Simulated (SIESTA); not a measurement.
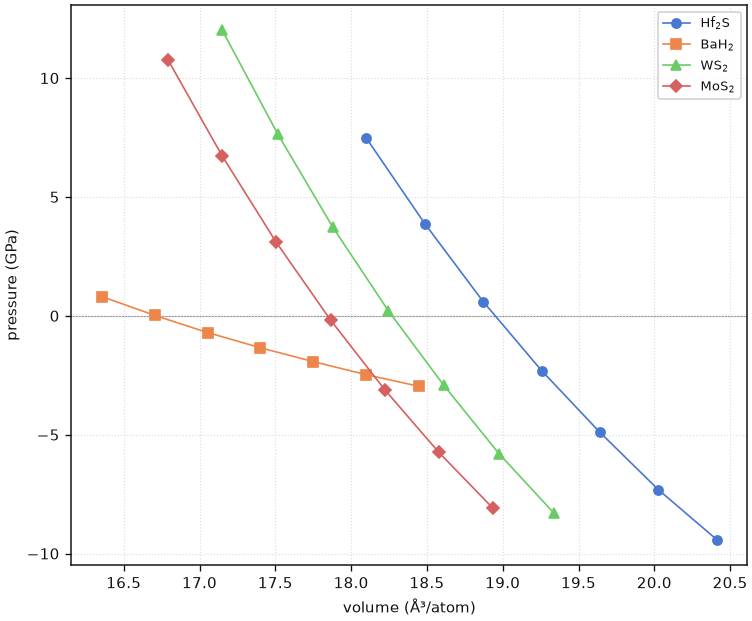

The plot gives the computed pressure against volume, with one curve for each compound, for BaH₂, Hf₂S, MoS₂ and WS₂ (all in space group P6_3/mmc (No. 194)).

Method: DFT in numerical atomic orbitals with pseudopotentials, no spin polarisation; energies at scaled volumes of the given cell, shape and fractions fixed, counted from the fit's minimum, third-order Birch-Murnaghan fit (SIESTA 5.4.2). Level: PBEsol.

occupations Fermi–Dirac; smearing width 0.05 eV; potentials PseudoDojo 0.4 standard, converted to PSML, two zetas on semicore shells.

Settings that differ: Hf2S: k mesh 9×9×3; BaH2: k mesh 7×7×5; WS2: k mesh 10×10×3; MoS2: k mesh 10×10×3.

Order the curves by fitted equilibrium volume, smallest first.

Answer. BaH₂ 16.712, MoS₂ 17.843, WS₂ 18.269, Hf₂S 18.948 Å³/atom.

Order the curves by fitted bulk modulus, smallest first.

Answer. BaH₂ 35.7, Hf₂S 148.3, MoS₂ 155.3, WS₂ 165.4 GPa.

Note: mulliken charges of long orbitals; short basis over semicore shells (Hf2S, WS2); the atomic fractions, and in a volume scan the shape, are frozen while scaling, which makes layered, chain and framework solids too stiff.

Timing: 4 timed runs behind this (PBEsol equation of state; inputs of 6 atoms) needed 9.9 to 16 min of wall time each, on one thread of various AMD EPYC, Arm Neoverse and Intel Xeon processors. The hosts were shared with other jobs.
